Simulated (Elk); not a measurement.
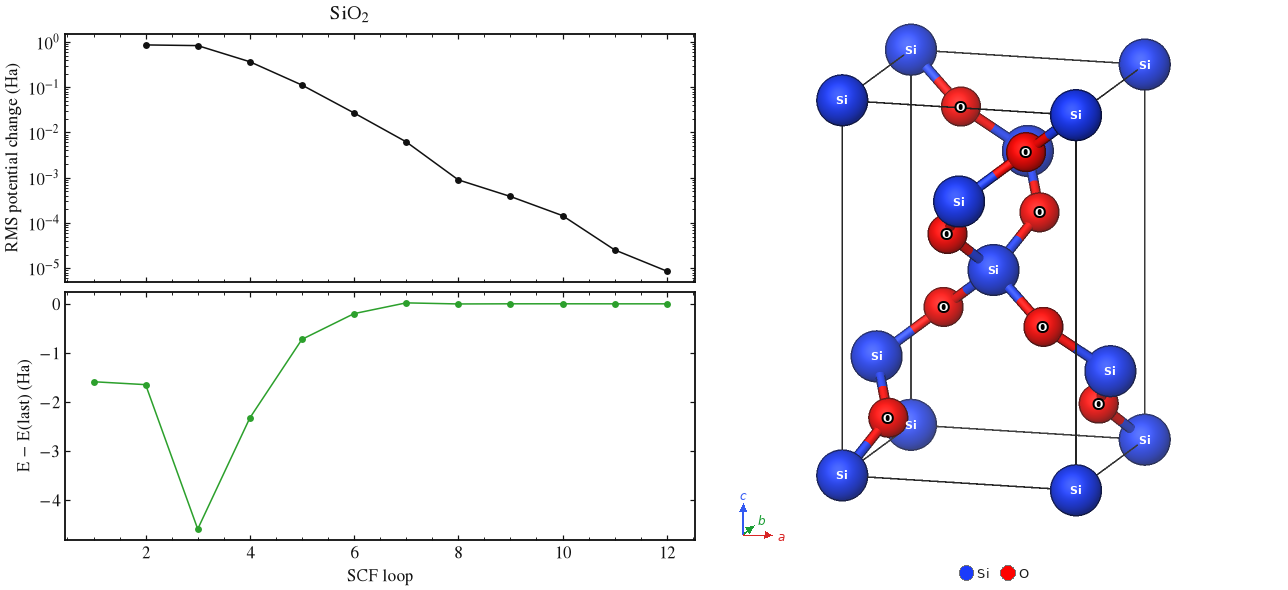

Beside the plot: the structure in its conventional cell.

Figure. SCF loops of a calculation: RMS potential change, total energy less its last value. The run: SiO₂ (I-42d, 6 atoms in the cell), by Elk 11.2.3, patched build, DFT, PBE, all-electron APW+lo, Dirac cores, scalar-relativistic bands with second-variational spin-orbit coupling; R·Gmax 7.5, smearing of 0.027 eV, 6×6×6 k-mesh. Setting under test: spin-orbit coupling on. The target for the potential change is 10⁻⁶ Ha, and the program also tests an averaged energy change.

It was still iterating, at step 12, when the time limit ended it. The potential change is still falling at the last step (down to 9 × 10⁻⁶). The potential change starts near 0.9 and ends near 9 × 10⁻⁶ Ha.

Cost: the Elk run behind this (6 atoms in its input) was stopped at its time limit after 31 min of wall time on 2 threads of Arm Neoverse V1. Command: `OMP_NUM_THREADS=2 elk`. The host was shared with other jobs.
